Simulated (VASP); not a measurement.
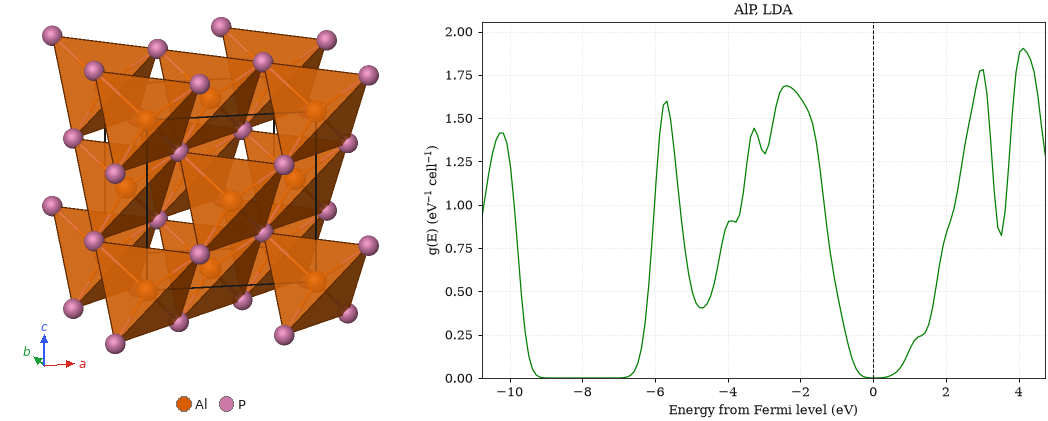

Density of states, beside the structure. Energies are counted from the Fermi level, put mid-gap where there is a gap. The DOS curve is built from the levels of the k mesh with Gaussians 0.55 eV wide, which also blur the band edges; ripples of that width can come from the mesh.

Structure: zincblende AlP, space group F-43m (No. 216), 2 atoms in the primitive cell; cubic a = 5.471 Å.

Method: LDA, VASP PAW LDA potentials, release 64 (Al, P), no spin polarisation, no spin-orbit coupling, 8×8×8 k mesh, 520 eV cutoff, Gaussian smearing of 0.03 eV (VASP).

Q: Metal or insulator, going by the density of states?

A: There is a gap; over the k points computed it is 1.45 eV (indirect; the smallest direct gap on the k mesh is 3.07 eV).

LDA, GGA and most meta-GGA functionals understate gaps. The cell was relaxed beforehand with PBEsol.

Timing: the LDA band structure behind this (2 atoms in its input) took 43 s of wall time on one MPI rank of Intel Xeon Platinum 8488C (Sapphire Rapids). The command was `mpirun -np 1 vasp_std > vasp.out`. The host was shared with other jobs.
